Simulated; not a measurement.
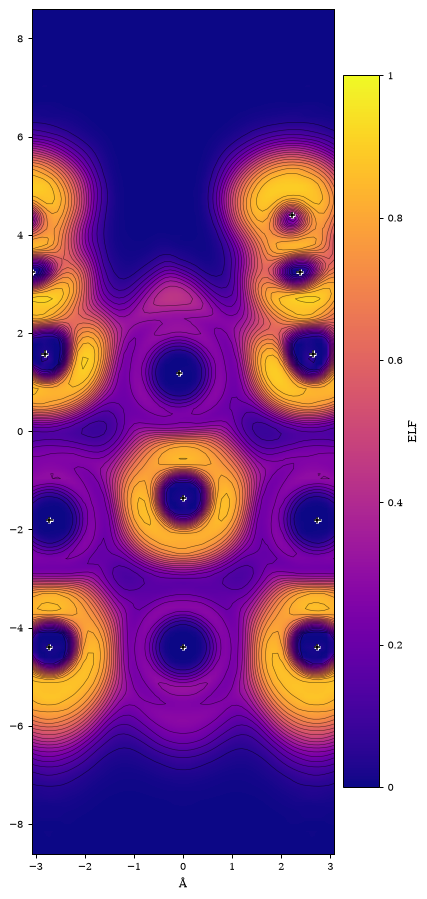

The ELF on a plane through atoms (crosses mark nuclei in the plane).

Level of theory: DFT PBEsol, scalar-relativistic, plane waves, PAW.

Candidates:
A. ScAl, a = 3.29 Å, b = 22.03 Å, c = 4.34 Å, α = 90.00°, β = 90.00°, γ = 90.00°. Space group Cmcm; a cell that goes back to a database of computed crystals (as listed there, or changed since), not necessarily the ambient phase; not relaxed (largest force 0.6 eV/Å).
B. CoO, a = 3.01 Å, b = 3.01 Å, c = 7.32 Å, α = 90.00°, β = 90.00°, γ = 120.00°. Space group R-3m; a cell that goes back to a database of computed crystals (as listed there, or changed since), not necessarily the ambient phase; computed pressure about −9 GPa in this cell; the program warned that a starting moment wasn't kept; spin-polarised.
C. In3P3CO (slab), a = 3.86 Å, b = 3.86 Å, c = 25.61 Å, α = 90.00°, β = 90.00°, γ = 90.00°. 

Q: Which candidate gave the map?

A: Candidate C: In3P3CO on the (110) plane of the calculation cell, a cut from vacuum to vacuum, which holds In, P, C and O. C–O (1.16 Å): the ELF peaks at about 0.85 between the atoms. P–C (1.69 Å): the ELF peaks at about 0.90 between the atoms.

Wall times: PBEsol single point (2 runs, 2 to 8 atoms), 23 to 25 s each on 1 to 2 threads; PBEsol relaxation (8 atoms), 3 min on 2 threads. They ran on Intel Xeon 6975P-C (Granite Rapids). Each time covers all that its run computed. The hosts were shared, so the times are rough. The program was a development build.
